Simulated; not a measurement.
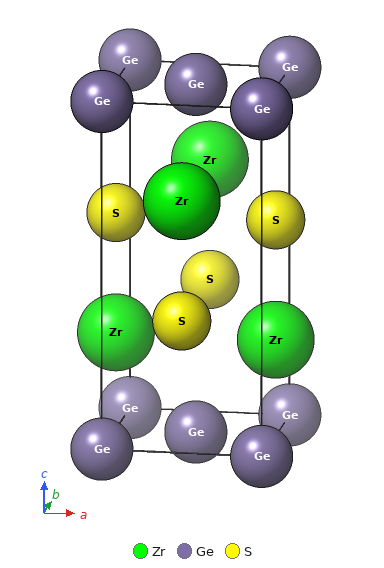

A spheres-only rendering, viewed slightly off an axis. The lines enclose the simulation cell; boundary atoms appear with their images.

The run was set up as follows:
```yaml
crystal:
  lattice:
    - [3.648156484, 0.0, 0.0]
    - [0.0, 3.648156484, 0.0]
    - [0.0, 0.0, 8.0944900773]
  atoms:
    - { symbol: Zr, position: [0.0, 0.5, 0.276110488] }
    - { symbol: Zr, position: [0.5, 0.0, 0.723889512] }
    - { symbol: Ge, position: [0.0, 0.0, 0.0] }
    - { symbol: Ge, position: [0.5, 0.5, 0.0] }
    - { symbol: S, position: [0.0, 0.5, 0.6208667551] }
    - { symbol: S, position: [0.5, 0.0, 0.3791332449] }
basis:
  ecutwfc: 420
kpoints:
  mp_grid: { grid: [10, 10, 6] }
  band_path:
    path:
      - [[0.0, 0.0, 0.0], [0.0, 0.5, 0.0], [0.5, 0.5, 0.0], [0.0, 0.0, 0.0], [0.0, 0.0, 0.5], [0.0, 0.5, 0.5], [0.5, 0.5, 0.5], [0.0, 0.0, 0.5]]
      - [[0.0, 0.5, 0.0], [0.0, 0.5, 0.5]]
      - [[0.5, 0.5, 0.0], [0.5, 0.5, 0.5]]
    npoints: 14
hamiltonian:
  xc: pbe
scf:
  occupations: { method: gaussian, width: 0.1 }
  n_extra_bands: 15
output:
  forces: true
  stress: true
  eigenvalues: true
  populations: true
  dos: { projected: true, de: 0.02, nscf_kmesh: { grid: [15, 15, 9] } }
  bader: true
  write_density: true
  write_potential: true
  elf: true
  volumetric_format: npy
```
Run as:
```sh
dft run input.yaml --threads 2 --pin off --max-ram 5120MiB --backend cpu --events-out ev --progress --plain --runs-dir out
```

Setup: unnamed code, DFT PBE, scalar-relativistic, plane waves, PAW; a 420 eV plane-wave basis, 10×10×6 k-points, Gaussian smearing of 0.1 eV, no spin polarisation.

> How charged are the atoms, by the Bader scheme?

Zr +1.71 e; Ge -0.54 e; S -1.17 e.

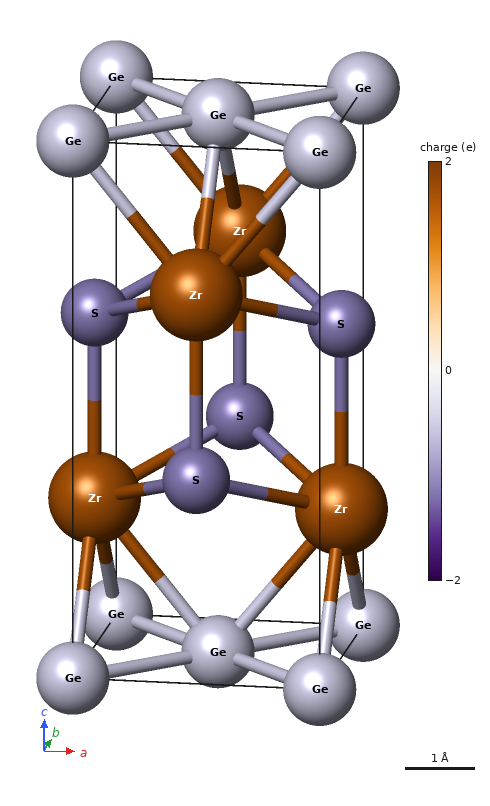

The atoms coloured by those charges.

Its origin is a structure as deposited in the Crystallography Open Database. Earlier steps of the study may have refined or changed the cell and positions. A calculation with the program used it as input.
